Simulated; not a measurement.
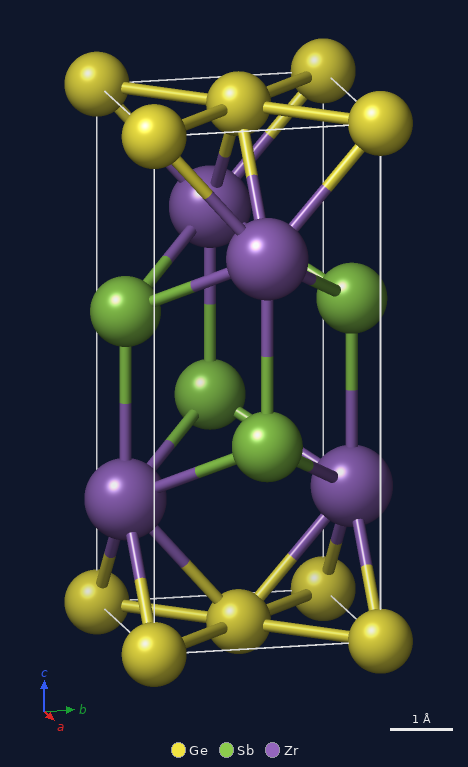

View slightly off an axis, drawn as a ball-and-stick model. Thin lines show the conventional unit cell, with boundary atoms drawn in all their periodic places.

ZrGeSb, PbFCl type, space group P4/nmm (No. 129), a = 3.822 Å, b = 3.822 Å, c = 8.715 Å, α = 90.00°, β = 90.00°, γ = 90.00°. The structure comes from a structure listed in the Materials Project. Earlier steps of the study may have refined or changed the cell and positions. It was run through an electronic-structure code as a DFT input.

This one geometry was computed with an electronic-structure code (DFT, plane waves, PAW) at three levels of theory: PBE with spin-orbit coupling, PBE and r2SCAN.

**How does the band gap change with the level of theory?**

All levels give a metal.

**Collect the results in a table.**

| level | cutoff (eV) | k-mesh of the run's cell | gap (eV) | pressure (GPa) |
| --- | --- | --- | --- | --- |
| PBE with spin-orbit coupling | 420 | 8×8×4 | metal | 1.0 |
| PBE | 420 | 8×8×4 | metal | 0.9 |
| r2SCAN | 500 | 8×8×4 | metal | 0.0 |

Gaps are taken on the k-mesh, the band path or extra points of each run.

Timing: 3 timed runs behind this (inputs of 6 atoms) needed 0.9 to 28 s of wall time each, on 8 threads of AMD EPYC 9R45 (Zen 5) or Intel Xeon at 2.5 GHz (Skylake/Cascade Lake). The hosts were shared with other jobs. The program was a development build.
